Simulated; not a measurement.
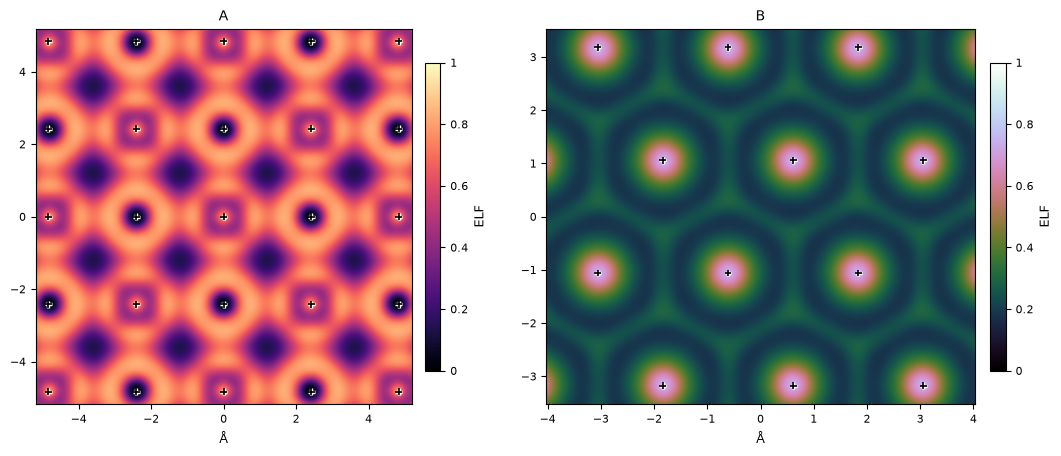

The ELF of 2 systems, each on a plane through atoms (crosses mark nuclei in the plane).

These are results of Kohn-Sham DFT of a periodic cell, LDA, built-in PAW, not measurements.

System 1: Ni, the (001) plane of the conventional cell. Space group P6₃/mmc; a structure from a database of computed crystals, not necessarily the ambient phase; computed pressure about −11 GPa in this cell; spin-polarised.

```
Ni
1.0
     2.44802    0.00000    0.00000
    -1.22401    2.12005    0.00000
     0.00000    0.00000    4.07281
Ni
2
Direct
  0.66667 0.33333 0.75000
  0.33333 0.66667 0.25000
```

System 2: SiC, the (100) plane of the conventional cell. Space group Fm-3m; a generated structure, not necessarily the stable one; computed pressure about −43 GPa in this cell.

```
CELL_PARAMETERS angstrom
4.83502 0.00000 0.00000
0.00000 4.83502 0.00000
0.00000 0.00000 4.83502
ATOMIC_POSITIONS crystal
Si 0.00000 0.00000 0.00000
Si 0.50000 0.50000 0.00000
Si 0.50000 0.00000 0.50000
Si 0.00000 0.50000 0.50000
C 0.50000 0.00000 0.00000
C 0.00000 0.50000 0.00000
C 0.00000 0.00000 0.50000
C 0.50000 0.50000 0.50000
```

> Match each panel to its system.

Panel A is system 2, SiC: the plane holds Si and C. Si–C (2.42 Å): the ELF peaks at about 0.85 between the atoms. Panel B is system 1, Ni: the plane holds Ni. Ni–Ni (2.45 Å): the ELF is about 0.25 at the midpoint (no localised pair shows between them).

Run times: of two timed runs behind this (LDA band structure; inputs of 2 atoms), the shorter took 0.85 s of wall time and the longer 4.8 s, on 2 threads of Arm Neoverse V2. Launch command: `dft run input.yaml --threads 2 --pin off --max-ram 5632MiB --backend cpu --events-out ev --progress --plain --runs-dir out`. The hosts were shared, so the times are rough. The program was a development build.
